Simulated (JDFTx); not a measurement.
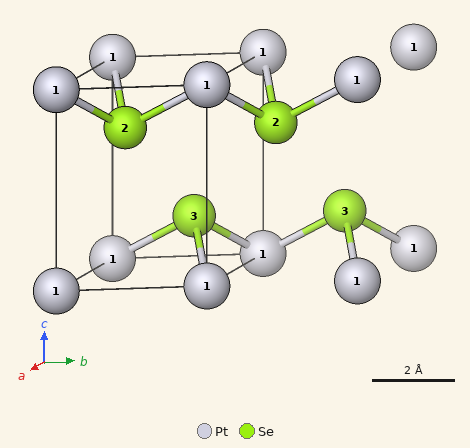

Figure 1. The structure as given in the input (ball-and-stick view of the cell of the calculation, repeated 1 × 2 × 1, seen slightly off an axis; atoms are numbered from 1 in the order of the input).

**Run report: PtSe2, single-point calculation**

The run: single-point calculation of PtSe2 (P-3m1, 3 atoms in the cell). Method and program: Kohn-Sham DFT of a periodic cell, BLYP, PseudoDojo-SR-PBE-0.5-standard, no spin polarisation (JDFTx 1.7.0 (patched build)).

The structure derives from an entry of the Crystallography Open Database.

Log:
```
*************** JDFTx 1.7.0 (patched build) ***************

Input parsed successfully to the following command list (including defaults):
[... the input with its defaults ...]

---------- Setting up symmetries ----------

Found 24 point-group symmetries of the bravais lattice
Found 12 space-group symmetries with basis
Applied RMS atom displacement 3.31743e-10 bohrs to make symmetries exact.

---------- Initializing the Grid ----------
R =
[      7.03734     -3.51867            0  ]
[            0      6.09452            0  ]
[            0            0      9.56579  ]
unit cell volume = 410.269
G =
[   0.892835   0.515479         -0  ]
[          0    1.03096          0  ]
[          0         -0   0.656839  ]
Minimum fftbox size, Smin = [  60  60  80  ]
Chosen fftbox size, S = [  60  60  80  ]

---------- Initializing tighter grid for wavefunction operations ----------
R =
[      7.03734     -3.51867            0  ]
[            0      6.09452            0  ]
[            0            0      9.56579  ]
unit cell volume = 410.269
G =
[   0.892835   0.515479         -0  ]
[          0    1.03096          0  ]
[          0         -0   0.656839  ]
Minimum fftbox size, Smin = [  44  44  60  ]
Chosen fftbox size, S = [  48  48  60  ]

---------- Exchange Correlation functional ----------
Initialized LibXC exchange functional 'Becke 88'
Initialized LibXC correlation functional 'Lee, Yang & Parr'

---------- Setting up pseudopotentials ----------
Width of ionic core gaussian charges (only for fluid interactions / plotting) set to 0

Reading pseudopotential file 'pseudo/Pt.upf':
  'Pt' pseudopotential, 'PBE' functional
  Generated using ONCVPSP code by D. R. Hamann
  18 valence electrons, 4 orbitals, 8 projectors, 1001 radial grid points, with lMax = 3
    5S    l: 0   occupation:  2.0   eigenvalue: -3.741794
    5P    l: 1   occupation:  6.0   eigenvalue: -2.058655
    5D    l: 2   occupation:  9.0   eigenvalue: -0.225689
    6S    l: 0   occupation:  1.0   eigenvalue: -0.207978
  Core radius for overlap checks: 1.88 bohrs.

Reading pseudopotential file 'pseudo/Se.upf':
  'Se' pseudopotential, 'PBE' functional
  Generated using ONCVPSP code by D. R. Hamann
  16 valence electrons, 3 orbitals, 6 projectors, 1001 radial grid points, with lMax = 2
    3D    l: 2   occupation: 10.0   eigenvalue: -1.952304
    4S    l: 0   occupation:  2.0   eigenvalue: -0.635300
    4P    l: 1   occupation:  4.0   eigenvalue: -0.239292
  Core radius for overlap checks: 1.83 bohrs.

Initialized 2 species with 3 total atoms.

Folded 1 k-points by 5x5x3 to 75 k-points.

---------- Setting up k-points, bands, fillings ----------
Reduced to 12 k-points under symmetry.
Computing the number of bands and number of electrons
Calculating initial fillings.
nElectrons:  50.000000   nBands: 33   nStates: 12

----- Setting up reduced wavefunction bases (one per k-point) -----
average nbasis = 5523.613 , ideal nbasis = 5525.421

---------- Setting up ewald sum ----------
Optimum gaussian width for ewald sums = 2.468384 bohr.
Real space sum over 1089 unit cells with max indices [  5  5  4  ]
Reciprocal space sum over 2535 terms with max indices [  6  6  7  ]

---------- Allocating electronic variables ----------
Initializing wave functions:  linear combination of atomic orbitals
Note: number of bands (33) exceeds available atomic orbitals (28)
Pt pseudo-atom occupations:   s ( 2 0 )  p ( 6 )  d ( 10 )
Se pseudo-atom occupations:   s ( 2 )  p ( 4 )  d ( 10 )
	FillingsUpdate:  mu: +0.570710279  nElectrons: 50.000000
LCAOMinimize: Iter:   0  F: -342.5183258231572268  |grad|_K:  2.060e-02  alpha:  1.000e+00
	FillingsUpdate:  mu: +0.725652811  nElectrons: 50.000000
LCAOMinimize: Iter:   1  F: -343.1119030473105909  |grad|_K:  1.079e-02  alpha:  4.534e-01  linmin:  1.491e-01  cgtest: -1.183e+00
LCAOMinimize: 	Bad step direction: g.d > 0.
[... 19 lines of inner loops ...]
LCAOMinimize: 	Predicted alpha/alphaT>3.000000, increasing alphaT to 8.063125e-01.
	FillingsUpdate:  mu: +0.537024963  nElectrons: 50.000000
LCAOMinimize: Iter:   9  F: -343.4378194728635663  |grad|_K:  8.229e-08  alpha:  8.017e-01  linmin:  3.426e-03  cgtest: -1.126e-02
LCAOMinimize: Converged (|Delta F|<1.000000e-06 for 2 iters).

-------- Electronic minimization -----------
Will mix electronic density at each iteration.
	FillingsUpdate:  mu: +0.537024963  nElectrons: 50.000000
	FillingsUpdate:  mu: +0.527437234  nElectrons: 50.000000
SCF: Cycle:  0   F: -343.534566634899534   dF: -9.675e-02   |Residual|: 9.541e-02   |deigs|: 1.362e-01
	FillingsUpdate:  mu: +0.528927420  nElectrons: 50.000000
SCF: Cycle:  1   F: -343.556835218444007   dF: -2.227e-02   |Residual|: 5.069e-02   |deigs|: 1.102e-02
	FillingsUpdate:  mu: +0.526386260  nElectrons: 50.000000
SCF: Cycle:  2   F: -343.558833275861105   dF: -1.998e-03   |Residual|: 1.896e-02   |deigs|: 4.497e-03
	FillingsUpdate:  mu: +0.527951118  nElectrons: 50.000000
SCF: Cycle:  3   F: -343.559675454066735   dF: -8.422e-04   |Residual|: 8.660e-03   |deigs|: 2.648e-03
	FillingsUpdate:  mu: +0.528156508  nElectrons: 50.000000
SCF: Cycle:  4   F: -343.559697587791447   dF: -2.213e-05   |Residual|: 2.219e-03   |deigs|: 7.941e-04
	FillingsUpdate:  mu: +0.528239404  nElectrons: 50.000000
SCF: Cycle:  5   F: -343.559700842430289   dF: -3.255e-06   |Residual|: 8.793e-04   |deigs|: 1.485e-04
	FillingsUpdate:  mu: +0.528319831  nElectrons: 50.000000
SCF: Cycle:  6   F: -343.559701730399240   dF: -8.880e-07   |Residual|: 1.923e-04   |deigs|: 1.240e-04
	FillingsUpdate:  mu: +0.528325811  nElectrons: 50.000000
SCF: Cycle:  7   F: -343.559701903317318   dF: -1.729e-07   |Residual|: 8.748e-05   |deigs|: 1.887e-05
	FillingsUpdate:  mu: +0.528323081  nElectrons: 50.000000
SCF: Cycle:  8   F: -343.559701988769632   dF: -8.545e-08   |Residual|: 3.049e-05   |deigs|: 2.170e-05
	FillingsUpdate:  mu: +0.528323543  nElectrons: 50.000000
SCF: Cycle:  9   F: -343.559702012112382   dF: -2.334e-08   |Residual|: 1.298e-05   |deigs|: 1.435e-05
	FillingsUpdate:  mu: +0.528323719  nElectrons: 50.000000
SCF: Cycle: 10   F: -343.559702027565777   dF: -1.545e-08   |Residual|: 7.578e-06   |deigs|: 3.285e-05
	FillingsUpdate:  mu: +0.528323530  nElectrons: 50.000000
SCF: Cycle: 11   F: -343.559702030922949   dF: -3.357e-09   |Residual|: 2.333e-06   |deigs|: 1.512e-05
	FillingsUpdate:  mu: +0.528323579  nElectrons: 50.000000
SCF: Cycle: 12   F: -343.559702033580550   dF: -2.658e-09   |Residual|: 1.624e-06   |deigs|: 2.035e-05
	FillingsUpdate:  mu: +0.528323471  nElectrons: 50.000000
SCF: Cycle: 13   F: -343.559702034099075   dF: -5.185e-10   |Residual|: 9.496e-07   |deigs|: 8.607e-06
	FillingsUpdate:  mu: +0.528323497  nElectrons: 50.000000
SCF: Cycle: 14   F: -343.559702034458951   dF: -3.599e-10   |Residual|: 1.012e-06   |deigs|: 8.309e-06
SCF: Converged (|Delta E|<1.000000e-09 for 2 iters).

Setting wave functions to eigenvectors of Hamiltonian
Converging empty states (this may take a while): |deigs|: 2.942e-05
WARNING: the partial cores' own exchange and correlation, taken off the total, pulls at atoms by up to 2.2e-06 Eh/a0
   and adds 0.184 GPa to the pressure: cores overlap, or the grid is coarse for them. See exc-core.

# Stress tensor in Cartesian coordinates [Eh/a0^3]:
[ -0.000519076            0            0  ]
[            0 -0.000519076            0  ]
[            0            0 -0.000410299  ]

# Ionic positions in lattice coordinates:
ion Pt   0.000000000000000   0.000000000000000   0.000000000000000 1
ion Se   0.666666666666667   0.333333333333333   0.750000000000000 1
ion Se   0.333333333333333   0.666666666666667   0.250000000000000 1

# Forces in Cartesian coordinates:
force Pt  -0.000000000000000  -0.000000000000000   0.000000000000000 1
force Se   0.000000000000000   0.000000000000000  -0.017834017617009 1
force Se  -0.000000000000000  -0.000000000000000   0.017834017617001 1

# Energy components:
   Eewald =     -218.9500861784089807
       EH =       98.8740211016114188
     Eloc =     -276.8107074338916505
      Enl =      -97.9169414824640114
      Exc =      -71.7478532913867895
 Exc_core =       29.0474633578556407
       KE =      193.9445580313061441
-------------------------------------
     Etot =     -343.5595458953782213
       TS =        0.0001561390807138
-------------------------------------
        F =     -343.5597020344589509

IonicMinimize: Iter:   0  F: -343.559702034458951  |grad|_K:  8.407e-03
IonicMinimize: None of the convergence criteria satisfied after 0 iterations.

#--- Lowdin population analysis ---
# oxidation-state Pt +0.507
# oxidation-state Se -0.159 -0.159

Dumping 'run.eigStats' ...
	eMin: -3.139909 at state 0 ( [ +0.000000 +0.000000 +0.000000 ] spin 0 )
	HOMO: +0.508377 at state 3 ( [ +0.000000 +0.200000 +0.333333 ] spin 0 )
	mu  : +0.528323
	LUMO: +0.531558 at state 10 ( [ +0.200000 +0.400000 +0.000000 ] spin 0 )
	eMax: +0.983205 at state 0 ( [ +0.000000 +0.000000 +0.000000 ] spin 0 )
	HOMO-LUMO gap: +0.023181
	Optical gap  : +0.033166 at state 3 ( [ +0.000000 +0.200000 +0.333333 ] spin 0 )
Done!
```

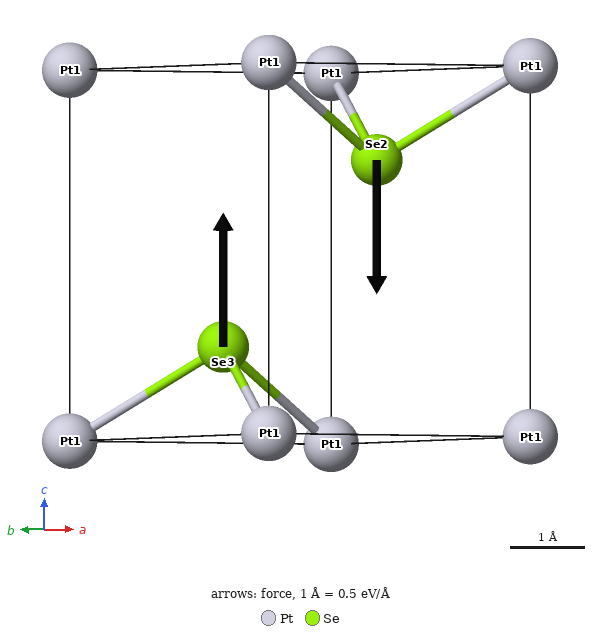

Figure 2. Forces on the atoms as black arrows (ball-and-stick view of the cell of the calculation, seen at an oblique angle; atoms are numbered from 1 in the order of the input). The largest act on Se2, Se3 (0.92 eV/Å). The geometry is not a stationary point of this energy.

The run was set up as follows.

The input:
```
include PtSe2.lattice
coords-type Lattice
include PtSe2.ionpos

ion-species pseudo/Pt.upf
ion-species pseudo/Se.upf
elec-cutoff 43 344
elec-ex-corr gga-x-b88 gga-c-lyp
kpoint-folding 5 5 3
elec-smearing Fermi 0.0018374661
elec-n-bands 33
electronic-SCF nIterations 100 energyDiffThreshold 1e-09
electronic-minimize nIterations 30 energyDiffThreshold 1e-7
converge-empty-states yes
forces-output-coords Cartesian

dump-name run.$VAR
dump End Ecomponents EigStats BandEigs Kpoints Forces Stress ElecDensity
```

File PtSe2.lattice:
```
lattice \
    7.0373400881    -3.5186700441     0.0000000000 \
    0.0000000000     6.0945152914     0.0000000000 \
    0.0000000000     0.0000000000     9.5657936429
```

File PtSe2.ionpos:
```
ion Pt     0.0000000000     0.0000000000     0.0000000000 1
ion Se     0.6666666667     0.3333333333     0.7500000000 1
ion Se     0.3333333333     0.6666666667     0.2500000000 1
```

Launched with:
```bash
jdftx -c 1 -i PtSe2.in -o PtSe2.out
```

Results in brief:

| quantity | value |
| --- | --- |
| outcome | converged |
| space group (tolerance 0.01 Å) | P-3m1 (164) |
| electrons treated | 50 |
| free energy | −9348.7358 eV |
| Fermi energy | 14.376 eV |
| gap on the k-point mesh | none (metallic) |
| pressure | 14.20 GPa |
| largest force (length of the vector) | 0.917 eV/Å |
| hardware | 1 thread of Arm Neoverse V1, 24 GiB of memory available, shared host |
| wall time | 2.5 min |
| peak memory | 0.17 GiB |

Notes:

Notes on the run: WARNING: the partial cores' own exchange and correlation, taken off the total, pulls at atoms by up to 2.2e-06 Eh/a0. Points of doubt noted for this run: coarse mesh. Spin–orbit coupling is left out, which matters for Pt. The cell is under a pressure of 14.2 GPa at this level, so it is not at its equilibrium volume.
